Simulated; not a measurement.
# What a change does: band-structure calculation on Ni$_{2}$Ge

System: Ni$_{2}$Ge (6 atoms in the cell).
Method of run 1: DFT PBE, scalar-relativistic, plane waves, PAW, no spin polarisation.

The structure comes from a database or a generator, so it may or may not be a known phase. Text and figures count atoms from 1; the logs count them from 0 in places.

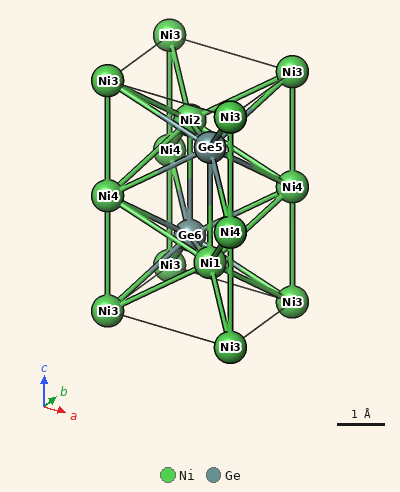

**Figure 1.** The structure (ball-and-stick view of the cell of the calculation, seen slightly off an axis; atoms are numbered from 1 in the order of the input). Near neighbours in the crystal (not all of them lie inside the picture): Ni has 5 Ge at 2.33 to 2.55 Å and 6 Ni at 2.65 Å; Ni has 6 Ge at 2.65 Å and 8 Ni at 2.55 to 2.65 Å; Ge has 11 Ni at 2.33 to 2.65 Å.

### The input, run 1
```yaml
crystal:
  lattice:
    - [4.0275741187, 0.0, 0.0]
    - [-2.0137870593, 3.4879815024, 0.0]
    - [0.0, 0.0, 5.1009858895]
  atoms:
    - { symbol: Ni, position: [0.6666666667, 0.3333333333, 0.25] }
    - { symbol: Ni, position: [0.3333333333, 0.6666666667, 0.75] }
    - { symbol: Ni, position: [0.0, 0.0, 0.0] }
    - { symbol: Ni, position: [0.0, 0.0, 0.5] }
    - { symbol: Ge, position: [0.6666666667, 0.3333333333, 0.75] }
    - { symbol: Ge, position: [0.3333333333, 0.6666666667, 0.25] }
basis:
  ecutwfc: 420
kpoints:
  mp_grid: { grid: [12, 12, 8] }
  band_path:
    path:
      - [[0.0, 0.0, 0.0], [0.5, 0.0, 0.0], [0.33333333, 0.33333333, 0.0], [0.0, 0.0, 0.0], [0.0, 0.0, 0.5], [0.5, 0.0, 0.5], [0.33333333, 0.33333333, 0.5], [0.0, 0.0, 0.5]]
      - [[0.5, 0.0, 0.5], [0.5, 0.0, 0.0]]
      - [[0.33333333, 0.33333333, 0.5], [0.33333333, 0.33333333, 0.0]]
    npoints: 14
hamiltonian:
  xc: pbe
scf:
  occupations: { method: gaussian, width: 0.1 }
  n_extra_bands: 15
output:
  forces: true
  stress: true
  eigenvalues: true
  populations: true
  dos: { projected: true, de: 0.02, nscf_kmesh: { grid: [15, 15, 10] } }
  bader: true
  write_density: true
  write_potential: true
  elf: true
  volumetric_format: npy
```

Launched with:
```bash
dft run input.yaml --threads 1 --pin off --max-ram 2560MiB --backend cpu --events-out ev --progress --plain --runs-dir out
```

Hardware: 1 thread of Intel Xeon (Granite Rapids), 192 GiB of memory available, shared host.

### Output, shortened to warnings, some set-up lines, iterations and results (run 1)
```
Basis set: ecut = 420 eV, 1409 PW (Γ), exchange–correlation on 54×54×72 points (8 copies of the dense FFT grid, shifted against one another)
Symmetry: 24 space group operations
k-points: 95 of 1152
Initial density: superposition of atomic densities (neutral atoms: chi_scale 0, normalization atom), corrected by the library's trained network
[...]
SCF iter   1: F=—  HF=-31950.474236 eV  |F-HF|=—  |Δ(HF+E_count)|=         —  Δρ=1.16e-2  dr2=7.01e-2  ethr=1.77e-3  ⟨swp⟩=5.0  Hψ=20517  notcnv=0  defer=231
SCF iter   2: F=—  HF=-31950.471133 eV  |F-HF|=—  |Δ(HF+E_count)|=   3.10e-3  Δρ=4.48e-3  dr2=1.15e-2  ethr=7.01e-5  ⟨swp⟩=1.5  Hψ=7457  notcnv=0  defer=277
SCF iter   3: F=—  HF=-31950.470604 eV  |F-HF|=—  |Δ(HF+E_count)|=   5.29e-4  Δρ=8.37e-4  dr2=5.66e-4  ethr=1.15e-5  ⟨swp⟩=1.5  Hψ=5495  notcnv=0  defer=277
SCF iter   4: F=—  HF=-31950.470592 eV  |F-HF|=—  |Δ(HF+E_count)|=   1.13e-5  Δρ=2.19e-4  dr2=2.98e-5  ethr=5.66e-7  ⟨swp⟩=2.5  Hψ=9162  notcnv=0  defer=277
SCF iter   5: F=—  HF=-31950.470554 eV  |F-HF|=—  |Δ(HF+E_count)|=   3.86e-5  Δρ=1.68e-4  dr2=1.65e-5  ethr=2.98e-8  ⟨swp⟩=2.0  Hψ=8705  notcnv=0  defer=277
SCF iter   6: F=—  HF=-31950.470550 eV  |F-HF|=—  |Δ(HF+E_count)|=   3.38e-6  Δρ=4.20e-5  dr2=9.44e-7  ethr=1.65e-8  ⟨swp⟩=2.1  Hψ=7714  notcnv=0  defer=277
SCF iter   7: F=—  HF=-31950.470550 eV  |F-HF|=—  |Δ(HF+E_count)|=   2.06e-8  Δρ=1.82e-5  dr2=2.02e-7  ethr=9.44e-10  ⟨swp⟩=2.6  Hψ=8697  notcnv=0  defer=277
SCF iter   8: F=-31950.470550 eV  HF=-31950.470550 eV  |F-HF|=1.37e-8  |Δ(HF+E_count)|=   1.05e-7  Δρ=5.70e-6  dr2=1.12e-8  ethr=1.00e-10  ⟨swp⟩=12.6  Hψ=44457  notcnv=0
SCF 1 converged in 8 iterations: F = -31950.470550 eV  dr2 = 1.12e-8
NSCF: frozen V_eff on 129 k-points
NSCF: frozen V_eff on 162 k-points
SCF converged after 8 iterations
Free energy (F): -31950.470550 eV
Harris-Foulkes:  -31950.470550 eV  (|F-HF|=1.37e-8)
Internal energy: -31950.449919 eV  (E = F + TS)
E sigma→0 (E₀):  -31950.460235 eV
Entropy (-TS):   -0.020631 eV (-3.439 meV/atom)
Fermi energy:    17.417152 eV
--- Per-component energies (eV) ---
  E_band       = -1255.012958
  E_kinetic    = 1364.629968
  E_local      = -18115.066267  (includes V_loc(G=0)·N_el)
  E_nonlocal   = 3400.630255
  E_hartree    = 7714.696808
  E_xc         = -491.932163
  E_vxc        = -569.128535  (∫ρ·V_xc dr)
  E_paw        = -10579.807207  (= ΣΔE_a)
  E_vpaw       = -2765.463872  (= ΣTr[D̂ρ^β])
  E_aug_tail   = 0.002821  (compensation charges beyond the density's cutoff)
  E_ewald      = -15243.604133
  E_smearing   = -0.020631  (= −TS)
  E_closure    = -0.000000  (closes the sum)
  Σ components = -31950.470550   (vs F -31950.470550, Δ=0.00e0)
--- Forces (eV/Å), atoms counted from 1 ---
  atom   1  Ni    -0.00000000     0.00000000     0.00000000
  atom   2  Ni     0.00000000     0.00000000     0.00000000
  atom   3  Ni     0.00000000     0.00000000     0.00000000
  atom   4  Ni    -0.00000000    -0.00000000    -0.00000000
  atom   5  Ge    -0.00000000     0.00000000     0.00000000
  atom   6  Ge     0.00000000     0.00000000     0.00000000
  max |Σ_I F_I| component: 8.33e-17 eV/Å
--- Stress (GPa, compression-positive) ---
       -0.010764      -0.000000       0.000000
        0.000000      -0.010764       0.000000
        0.000000       0.000000       0.008044
  P = ⅓ Tr σ = -0.0045 GPa (-0.045 kbar)
--- Löwdin populations: 6 sites ---
  site symbol       q [e]
     0     Ni     17.5522
     1     Ni     17.5522
     2     Ni     17.5320
     3     Ni     17.5320
     4     Ge     14.5649
     5     Ge     14.5649
  spilling = 0.007018 (of n_electrons = 100.000000)
--- Bader charges: 6 sites ---
  site symbol  charge [e]  shift [e]
     0     Ni     -0.1944     0.0030
     1     Ni     -0.1944     0.0030
     2     Ni      0.0190     0.0007
     3     Ni      0.0190     0.0007
     4     Ge      0.1753     0.0036
     5     Ge      0.1753     0.0036
  estimated error of the sums over rays = 7.9e-4 e
```

For run 2 the input was changed thus:
```diff
-  ecutwfc: 420
+  ecutwfc: 500
-  xc: pbe
+  xc: r2scan
```

How does run 2 compare with run 1?

The total energies belong to different methods, so their difference says nothing on which is more stable or more accurate. The pressure goes from 0.00 to −6.74 GPa. The functional changes from PBE to r2SCAN. The SCF takes 11 iterations against 8. The plane waves at Γ go from 1409 to 1825. On the same kind of shared host run 2 took about 1.4 times as long.

### Output, shortened to warnings, some set-up lines, iterations and results (run 2)
```
Basis set: ecut = 500 eV, 1825 PW (Γ), exchange–correlation on 120×120×160 points (64 copies of the dense FFT grid, shifted against one another)
Symmetry: 24 space group operations
k-points: 95 of 1152
Initial density: superposition of atomic densities (neutral atoms: chi_scale 0, normalization atom), corrected by the library's trained network
[...]
SCF iter   1: F=—  HF=-31988.062902 eV  |F-HF|=—  |Δ(HF+E_count)|=         —  Δρ=2.94e-2  dr2=4.33e-1  dr2_τ=1.75e-1  ethr=1.77e-3  ⟨swp⟩=5.1  Hψ=21256  notcnv=0  defer=138
SCF iter   2: F=—  HF=-31988.336947 eV  |F-HF|=—  |Δ(HF+E_count)|=   2.74e-1  Δρ=3.02e-2  dr2=4.74e-1  dr2_τ=4.43e-3  ethr=4.33e-4  ⟨swp⟩=2.9  Hψ=12207  notcnv=0  defer=764
SCF iter   3: F=—  HF=-31988.317530 eV  |F-HF|=—  |Δ(HF+E_count)|=   1.94e-2  Δρ=2.36e-2  dr2=3.05e-1  dr2_τ=1.49e-3  ethr=4.33e-4  ⟨swp⟩=2.2  Hψ=7614  notcnv=0  defer=764
SCF iter   4: F=—  HF=-31988.300650 eV  |F-HF|=—  |Δ(HF+E_count)|=   1.69e-2  Δρ=1.00e-2  dr2=5.40e-2  dr2_τ=3.97e-4  ethr=3.05e-4  ⟨swp⟩=2.0  Hψ=7494  notcnv=0  defer=761
SCF iter   5: F=—  HF=-31988.295012 eV  |F-HF|=—  |Δ(HF+E_count)|=   5.64e-3  Δρ=1.55e-3  dr2=4.67e-4  dr2_τ=5.33e-5  ethr=5.40e-5  ⟨swp⟩=1.7  Hψ=5999  notcnv=0  defer=761
SCF iter   6: F=—  HF=-31988.295520 eV  |F-HF|=—  |Δ(HF+E_count)|=   5.08e-4  Δρ=8.11e-4  dr2=1.45e-4  dr2_τ=5.94e-6  ethr=4.67e-7  ⟨swp⟩=2.0  Hψ=10154  notcnv=0  defer=761
SCF iter   7: F=—  HF=-31988.295799 eV  |F-HF|=—  |Δ(HF+E_count)|=   2.79e-4  Δρ=5.16e-4  dr2=1.23e-4  dr2_τ=1.12e-6  ethr=1.45e-7  ⟨swp⟩=2.0  Hψ=10168  notcnv=0  defer=761
SCF iter   8: F=—  HF=-31988.295797 eV  |F-HF|=—  |Δ(HF+E_count)|=   1.86e-6  Δρ=1.00e-4  dr2=5.50e-6  dr2_τ=1.35e-7  ethr=1.23e-7  ⟨swp⟩=1.2  Hψ=5471  notcnv=0  defer=761
SCF iter   9: F=—  HF=-31988.295796 eV  |F-HF|=—  |Δ(HF+E_count)|=   5.83e-7  Δρ=6.32e-5  dr2=2.41e-6  dr2_τ=2.26e-8  ethr=5.50e-9  ⟨swp⟩=2.4  Hψ=9087  notcnv=0  defer=761
SCF iter  10: F=—  HF=-31988.295796 eV  |F-HF|=—  |Δ(HF+E_count)|=   1.22e-7  Δρ=2.23e-5  dr2=2.96e-7  dr2_τ=1.30e-9  ethr=2.41e-9  ⟨swp⟩=2.4  Hψ=9366  notcnv=0  defer=761
SCF iter  11: F=-31988.295796 eV  HF=-31988.295796 eV  |F-HF|=4.15e-8  |Δ(HF+E_count)|=   1.37e-8  Δρ=1.04e-5  dr2=5.72e-8  dr2_τ=2.51e-10  ethr=1.00e-10  ⟨swp⟩=13.1  …
SCF 1 converged in 11 iterations: F = -31988.295796 eV  dr2 = 5.72e-8
NSCF: frozen V_eff on 129 k-points
NSCF: frozen V_eff on 162 k-points
SCF converged after 11 iterations
Free energy (F): -31988.295796 eV
Harris-Foulkes:  -31988.295796 eV  (|F-HF|=4.15e-8)
Internal energy: -31988.276413 eV  (E = F + TS)
E sigma→0 (E₀):  -31988.286105 eV
Entropy (-TS):   -0.019383 eV (-3.230 meV/atom)
Fermi energy:    17.216610 eV
--- Per-component energies (eV) ---
  E_band       = -1373.785175
  E_kinetic    = 1362.744190
  E_local      = -18152.669638  (includes V_loc(G=0)·N_el)
  E_nonlocal   = 3426.318571
  E_hartree    = 7745.333875
  E_xc         = -453.458393
  E_vxc        = -604.320613  (∫ρ·V_xc dr)
  E_paw        = -10669.570049  (= ΣΔE_a)
  E_vpaw       = -2938.949756  (= ΣTr[D̂ρ^β])
  E_aug_tail   = 0.000970  (compensation charges beyond the density's cutoff)
  E_vtau       = 42.398925  (kinetic-family band-sum trace: ∫τ·v_τ [+ j·A + Jᵃ·Aᵃ] dr)
  E_ewald      = -15243.604133
  E_core_change = -3.371806  (= ΣΔE_core)
  E_smearing   = -0.019383  (= −TS)
  E_closure    = 0.000000  (closes the sum)
  Σ components = -31988.295796   (vs F -31988.295796, Δ=0.00e0)
--- Forces (eV/Å), atoms counted from 1 ---
  atom   1  Ni     0.00000000    -0.00000000     0.00000000
  atom   2  Ni     0.00000000     0.00000000     0.00000000
  atom   3  Ni     0.00000000     0.00000000     0.00000000
  atom   4  Ni     0.00000000    -0.00000000    -0.00000000
  atom   5  Ge     0.00000000     0.00000000     0.00000000
  atom   6  Ge    -0.00000000    -0.00000000     0.00000000
  max |Σ_I F_I| component: 1.85e-17 eV/Å
--- Stress (GPa, compression-positive) ---
       -7.103677       0.000000       0.000000
        0.000000      -7.103677       0.000000
        0.000000       0.000000      -6.008404
  P = ⅓ Tr σ = -6.7386 GPa (-67.386 kbar)
--- Löwdin populations: 6 sites ---
  site symbol       q [e]
     0     Ni     17.5507
     1     Ni     17.5507
     2     Ni     17.5293
     3     Ni     17.5293
     4     Ge     14.5786
     5     Ge     14.5786
  spilling = 0.006827 (of n_electrons = 100.000000)
--- Bader charges: 6 sites ---
  site symbol  charge [e]  shift [e]
     0     Ni     -0.1763     0.0033
     1     Ni     -0.1764     0.0033
     2     Ni      0.0468     0.0008
     3     Ni      0.0467     0.0008
     4     Ge      0.1296     0.0041
     5     Ge      0.1296     0.0041
  estimated error of the sums over rays = 8.8e-4 e
```

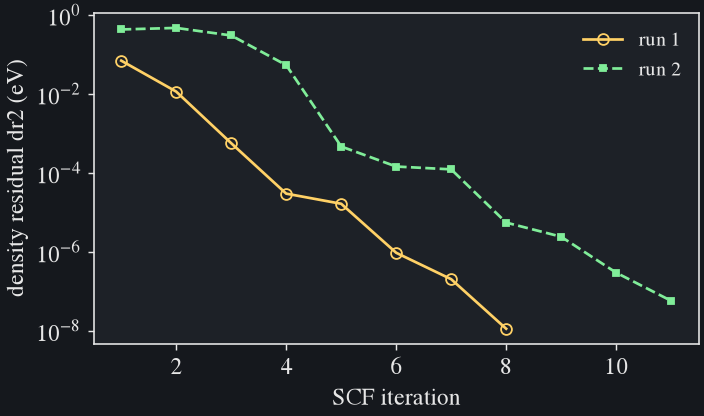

**Figure 2.** Convergence of the two runs: density residual dr2 against the SCF iteration. Run 1 takes 8 iterations in all, and run 2 takes 11.

### The two runs side by side

```tsv
quantity	run 1	run 2
outcome	converged	converged
free energy per atom (eV)	−5325.0784	−5331.3826
energy per atom, smearing taken to zero (eV)	−5325.0767	−5331.3810
gap on the mesh (eV)	0.00	0.00
pressure (GPa)	0.00	−6.74
largest force (eV/Å)	0.000	0.000
SCF iterations	8	11
irreducible k-points	95	95
plane waves at Γ	1409	1825
wall time (shared host)	80 s	1.9 min
```

For both runs: The run has no spin polarisation, so a magnetic state may lie lower. For run 2: The cell is under a tension of 6.7 GPa at this level, so it is not at its volume of zero pressure.
